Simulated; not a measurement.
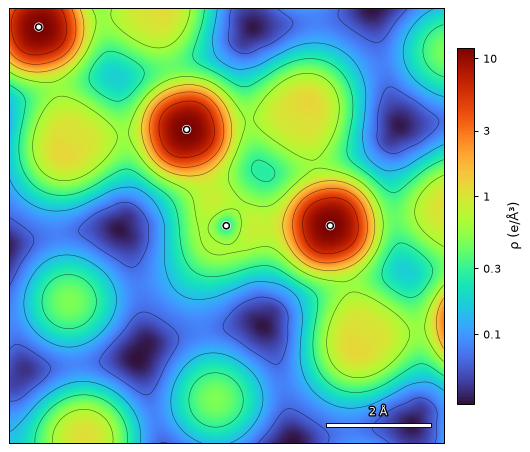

A point defect in PtS2, in a 54-site supercell (relaxed): valence pseudo-density, on a plane through the defect site (centre) and two of its neighbours; periodic copies of the defect may show near the edges. Circles mark nuclei.

Host space group P-3m1; k mesh 3×3×1, Gaussian smearing of 0.05 eV; spin-polarised. The defect started at one place with small seeded moments; other sites and spin states weren't tried.

These are results of DFT PBE, scalar-relativistic, plane waves, PAW, not measurements.

**Which defect is it: interstitial H, B on a sulfur site or a sulfur vacancy?**

B on a sulfur site: the site holds an atom whose density differs from that of its host twins. Counted by group (filled d shells left out), the cell holds 3 valence electrons fewer than the perfect one, and no moment. The electron count is odd, yet no moment remains: both spins share partly filled bands (by smearing, or filled at some k-points only), which isn't shown to be the ground state.

Time and hardware: 3 timed runs behind this (inputs of 54 atoms) took 15 s to 14 min of wall time each, on 8 threads of Arm Neoverse N1. The machines were shared with other jobs. The program was a development build.
